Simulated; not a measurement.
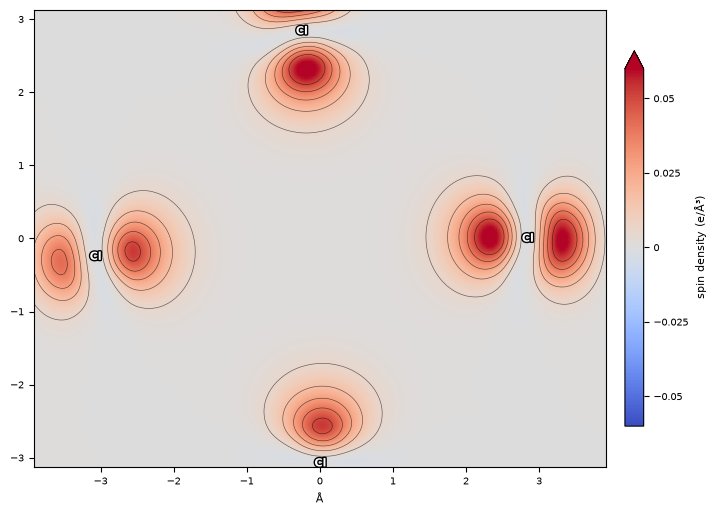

The picture shows: A germanium vacancy in CsGeCl3 (40-site supercell, relaxed). Spin density (up less down): a map on a plane through the defect site (centre) and two of its neighbours; periodic copies of the defect may show near the edges.

Host space group R3m; k mesh 3×3×3, Gaussian smearing of 0.05 eV; spin-polarised. The host cell comes from a database of computed structures, not from a measurement. The defect started at one place with small seeded moments; other sites and spin states weren't tried.

Theory: DFT PBE, scalar-relativistic, plane waves, PAW.

In a PAW calculation such maps are meaningful between the atoms, not at the nuclei.

**How large is the moment, and where does it sit?**

The supercell carries 1.1 μB, not a whole number, so levels are partly filled under the smearing.
The unpaired spin is partly localised: about 55 % of it stands above the even share that like atoms far from the site hold, and about 20 % lies on the three atoms within 2.9 Å of the site, out of 39. The largest shares are on three Ge atoms 5.3 Å from the site (20 % together), three Cl atoms 2.8 Å from the site (20 % together) and three Cl atoms 3.1 Å from the site (20 % together).
Shares are sums over atomic cells sized by the Bader volumes.
The cell has no gap at its Fermi level, so the moment rests on partly filled levels; PBE's spreading of carriers and the small cell can cause this, and an isolated defect may keep a whole moment.
Semilocal functionals tend to spread such a state over equivalent atoms; it may sit on fewer of them in truth.
Semilocal functionals spread out holes in oxides and halides, where they can trap themselves on one or two anions.
The cell has no gap at its Fermi level, and in so small a cell a shallow state also piles up near the site, so this doesn't show a bound level.

Timing: 3 timed runs behind this (inputs of 39 to 40 atoms) needed 59 s to 39 min of wall time each, on 4 threads of Arm Neoverse V1. Launch command: `dft run input.yaml --threads 4 --pin off --max-ram 10240MiB --backend cpu --events-out ev --progress --plain --runs-dir out`. The machines were shared, so the times are rough. The program was a development build.
